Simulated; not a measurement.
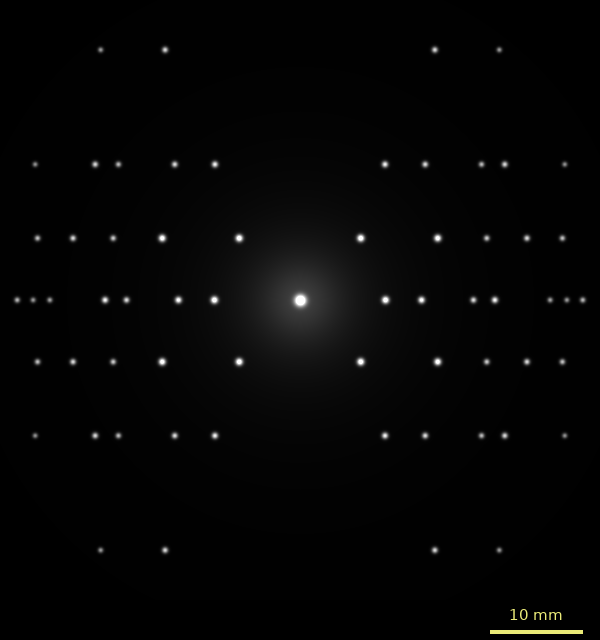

Simulated X-ray rotation photograph: Mo Kα radiation (λ = 0.7107 Å), cylindrical film of radius 28.65 mm unrolled, rotation axis vertical and normal to the beam, kinematic intensities without Lorentz or polarisation factors, the film spanning ±63° about the beam; spots down to d = 0.69 Å.

What lattice repeat along the rotation axis do the layer lines give?

The first layer line lies 6.8 mm from the equator, so tan ν = 0.237, sin ν = 0.231 and the period is λ/sin ν = 3.08 Å. Further lines follow at 14.9, 27.5 mm.

The crystal is Mn, space group Im-3m (No. 229), a = 3.081 Å. Structure: the input geometry of an electronic-structure calculation (not necessarily at equilibrium).

About which axis was it rotated?

About [001] (or an equivalent direction), whose length in the conventional cell is 3.081 Å.

Timing: the calculation behind this (2 atoms in its input) needed 15 s of wall time on 2 threads of Intel Xeon Platinum 8375C (Ice Lake), with a peak memory of 0.61 GiB. The host was shared, and the program was a development build.
